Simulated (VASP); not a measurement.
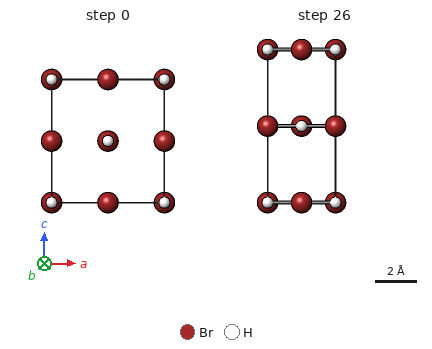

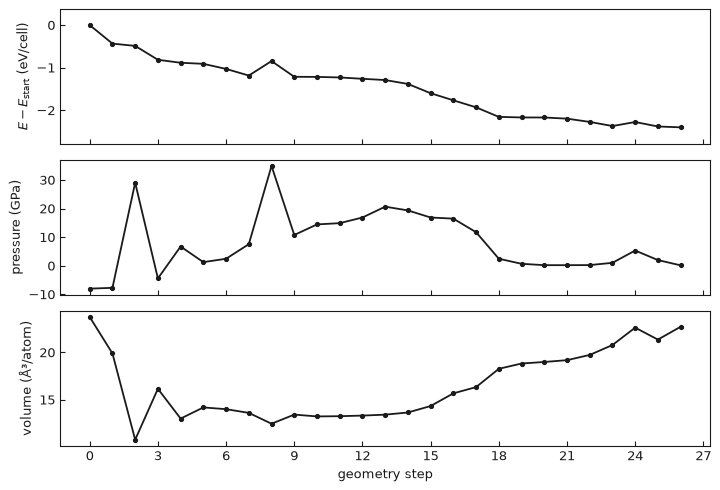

First and last geometry of a relaxation of a crystal of HBr (set up in Fmmm), with the history of the run. Style: ball-and-stick. Shown: the conventional cell (4 times the calculation's cell), along the b axis. Lengths and directions refer to the drawn axes.

The run lets cell and atoms move.

These are results of Kohn-Sham DFT of a periodic cell, r2SCAN, VASP PAW PBE potentials, recommended (VASP 6.6.1), not measurements.

The input:
```
PREC = Accurate
ENCUT = 600
EDIFF = 1E-6
ISMEAR = 0
SIGMA = 0.05
LREAL = F
LASPH = T
NELM = 60
ALGO = Normal
ISIF = 3
LWAVE = F
LCHARG = F
METAGGA = R2SCAN
LMIXTAU = T
IBRION = 2
NSW = 60
EDIFFG = -0.01
```

Run as
```bash
cat potpaw_PBE.64/Br/POTCAR potpaw_PBE.64/H/POTCAR > POTCAR
mpirun -np 1 vasp_std > vasp.out
```

Question: Read the history and describe the run.

Answer: The run was cut off at its time limit before the relaxation converged, so the last structure is only a point on the way. After 26 geometry steps the energy has fallen by 2.399 eV per cell of the calculation. All forces vanish by symmetry, so only the cell relaxes. Pressure: −7.98 GPa at the start and 0.16 GPa at the end. The atoms keep their places relative to the cell (all moves are under 0.005 Å). The drawn cell changes as follows: a 5.555 → 3.345 Å (−39.8 %), b 5.640 → 7.209 Å (+27.8 %), c 6.063 → 7.537 Å (+24.3 %); the volume changes by −4.3 %. Among the contacts that change: Br–Br 5.555 → 3.345 Å, Br–H 2.778 → 1.673 Å. New near contacts form: Br–H (2.78 → 1.67 Å). The space group stays Fmmm (No. 69).

Timing: the r2SCAN cell relaxation behind this (2 atoms in its input) was stopped at its time limit after 25 min of wall time on one MPI rank of Intel Xeon 6975P-C (Granite Rapids). The host was shared with other jobs, which can slow a run.
